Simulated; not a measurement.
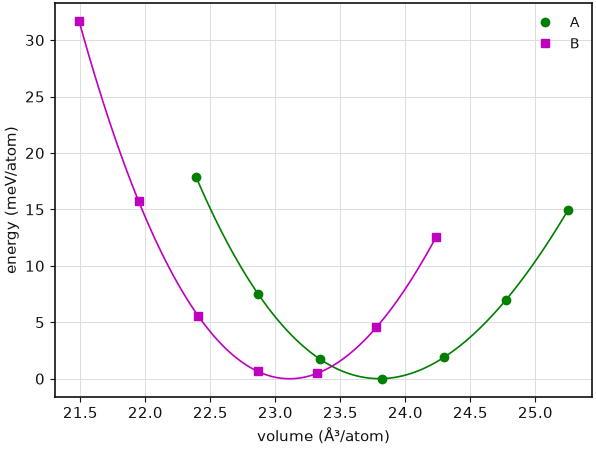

The figure compares two calculations of the energy against volume, each curve from its own zero. The first is for InAs, space group Fm-3m (No. 225).

The cell holds 2 atoms.

Calculation: all-electron LAPW DFT, no spin polarisation; energies at scaled volumes of the given cell, shape and fractions fixed, counted from the fit's minimum, third-order Birch-Murnaghan fit. Level: PBE.

- k mesh: 8×8×8
- occupations: Fermi–Dirac
- smearing width: 0.05 eV
- potentials: all electron LAPW, scalar relativistic
- program settings: basis error eV/atom 0.0005

In the second, In is replaced by Lu on all its sites, which gives LuAs in the same structure.

**Which of A and B is the second calculation, and what did the change do?**

B. The equilibrium volume falls from 23.80 to 23.11 Å³/atom (−2.9 %) and the bulk modulus rises from 60.8 to 79.3 GPa (+30 %).

V0 and the bulk modulus come from third-order Birch–Murnaghan fits.

Cost: of two timed runs behind this (PBE equation of state; inputs of 2 atoms), the shorter took 41 s of wall time and the longer 59 s, on one thread of Intel Xeon 6975P-C (Granite Rapids). The hosts were shared with other jobs. The program was a development build.
